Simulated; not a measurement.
# BaNi₂P₂: what the fields show

Input

```
crystal:
  lattice:
    - [-1.9480499137, 1.9480499137, 5.9883656416]
    - [1.9480499137, -1.9480499137, 5.9883656416]
    - [1.9480499137, 1.9480499137, -5.9883656416]
  atoms:
    - { symbol: Ba, position: [0.0, 0.0, 0.0] }
    - { symbol: Ni, position: [0.75, 0.25, 0.5] }
    - { symbol: Ni, position: [0.25, 0.75, 0.5] }
    - { symbol: P, position: [0.6568188959, 0.6568188959, 0.0] }
    - { symbol: P, position: [0.3431811041, 0.3431811041, 0.0] }
basis:
  ecutwfc: 420
kpoints:
  mp_grid: { grid: [12, 12, 12] }
hamiltonian:
  xc: pbesol
scf:
  occupations: { method: gaussian, width: 0.1 }
output:
  forces: true
  stress: true
  eigenvalues: true
  write_density: true
  write_potential: true
  elf: true
  volumetric_format: npy
relax:
  adjacent_minimum: "off"
  f_tol: 0.01
  max_steps: 30
  cell: { stress_tol: 0.1, fix: [volume] }
```

Launched as:

```sh
dft run input.yaml --threads 2 --pin off --max-ram 5120MiB --backend cpu --events-out ev --progress --plain --runs-dir out
```

Below, planes, directions and counts refer to the conventional cell (a = 3.89 Å, b = 3.89 Å, c = 12.01 Å, α = 90.00°, β = 90.00°, γ = 90.00°).

The fields are those of the run's last geometry, not of the input's.

Space group I4/mmm; a structure from a database of computed crystals, not necessarily the ambient phase; changed on purpose from its base cell (volume × 1.03, shape and atoms relaxed); computed pressure about −2 GPa in this cell; computed without spin polarisation.

Method: DFT PBEsol, scalar-relativistic, plane waves, PAW.

Core electrons are frozen (PAW), and the valence fields are smoothed inside the atomic spheres.

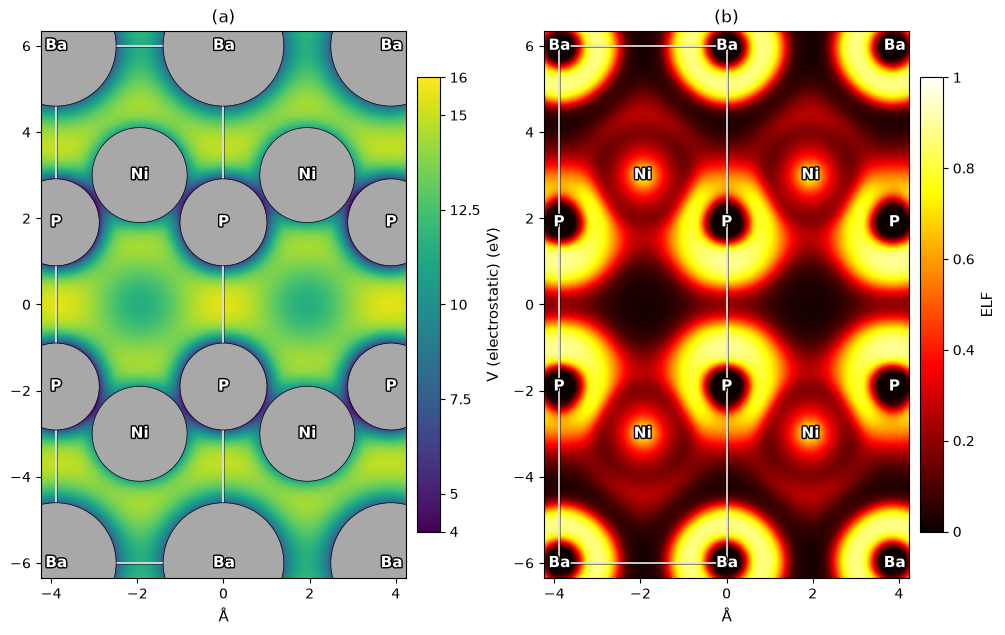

Figure 1. (a) electrostatic potential (local pseudopotential plus Hartree) felt by an electron; (b) electron localisation function on the (100) plane of the conventional cell. Grey discs cover the atomic cores in the potential map.

Question: What does the map show?

Answer:
- The plane passes through Ba, Ni and P nuclei.
- Ni–P (2.23 Å): the ELF peaks at about 0.80 in the valence shell of P, 0.8 Å from its nucleus, and is about 0.50 at the midpoint.
- The features right at Ba and Ni lie inside the PAW spheres, where the map follows smoothed inner orbitals and isn't to be read closely.
- Outside the cores the potential energy rises away from the atoms and is highest about 1.9 Å from the nearest atoms; its zero is arbitrary.

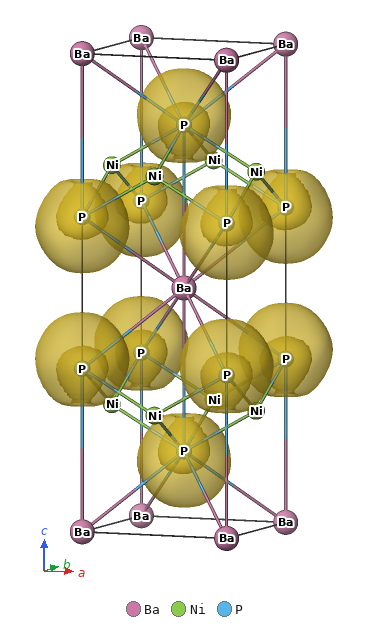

Figure 2. Isosurface of the ELF at 0.65 (yellow), seen slightly off an axis. Only the valence region is drawn (cores and ρ < 0.01 e/Å³ removed). Sticks mark near contacts.

Question: Describe the localisation domains.

Answer: At this value the surface marks out four regions wrapped around P (the valence shell of each), counted in one cell of 10 atoms. Any copies at cell faces, edges or corners count once. Along the contacts the grid gives the following. Ba–P (3.35 Å): the ELF peaks at about 0.80 in the valence shell of P, 0.9 Å from its nucleus, and drops to about 0.10 between the two atoms; no localised pair shows between them.

Question: Does the calculation make it a metal, or give it a gap?

Answer: It has no gap at the Fermi level at this level of theory.

Cost: a run of the PBEsol fixed-volume relaxation behind this (5 atoms in its input) needed 28 s (wall time) on 2 threads of AMD EPYC 9R45 (Zen 5), with a peak memory of 0.76 GiB. The host was shared with other jobs. The program was a development build.
